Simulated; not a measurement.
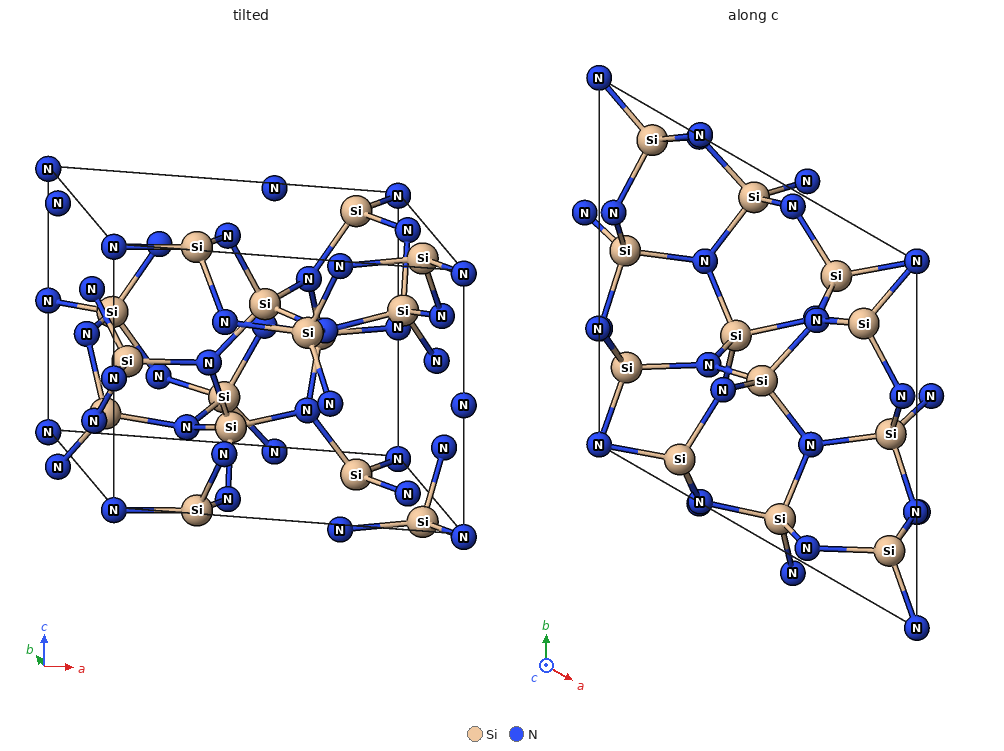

Figure: ball-and-stick view slightly off an axis and along the c axis. Atoms at the boundary of the conventional unit cell (the box) are drawn once for each face, edge or corner they touch.

Si₃N₄, space group P31c (No. 159), a = 7.752 Å, b = 7.752 Å, c = 5.619 Å, α = 90.00°, β = 90.00°, γ = 120.00°. Its origin is a structure listed in the Materials Project. Earlier steps of the study may have refined or changed the cell and positions. It was run through an electronic-structure code as a DFT input.

This one geometry was computed with an electronic-structure code (DFT, plane waves, PAW) at four levels of theory: HSE06, r2SCAN, PBE and PBE0. It was relaxed beforehand with r2SCAN.

Question: Which level gives the highest pressure at this volume, and what does that say about its equilibrium volume?

Answer: Highest: PBE (5.6 GPa), which points to the largest equilibrium volume. Lowest, with the smallest volume: HSE06 (-0.7 GPa) and PBE0 (-0.8 GPa). Levels within 0.5 GPa of each other can't be told apart.

Question: How does the band gap change with the level of theory?

Answer: PBE: a gap of 4.73 eV, indirect; r2SCAN: a gap of 5.34 eV, indirect; HSE06: a gap of 6.14 eV, indirect; PBE0: a gap of 6.90 eV, indirect.

Question: Collect the results in a table.

Answer:
| level | cutoff (eV) | k-mesh of the run's cell | gap (eV) | pressure (GPa) |
| --- | --- | --- | --- | --- |
| HSE06 | 420 | 3×3×4 | 6.14 | -0.7 |
| r2SCAN | 500 | 6×6×4 | 5.34 | 0.0 |
| PBE | 420 | 6×6×4 | 4.73 | 5.6 |
| PBE0 | 420 | 3×3×4 | 6.90 | -0.8 |

Gaps are taken on the k-mesh, the band path or extra points of each run.

Wall-clock times with 28 atoms in the input: PBE band structure, 6.2 s; r2SCAN single point, 8.1 s; HSE06 single point, 81 s; PBE0 single point, 95 s. They ran on one NVIDIA H100 GPU, with 4 threads of AMD EPYC 7R13 (Zen 3). Each time covers all that its run computed. The hosts were shared, so the times are rough. The program was a development build.
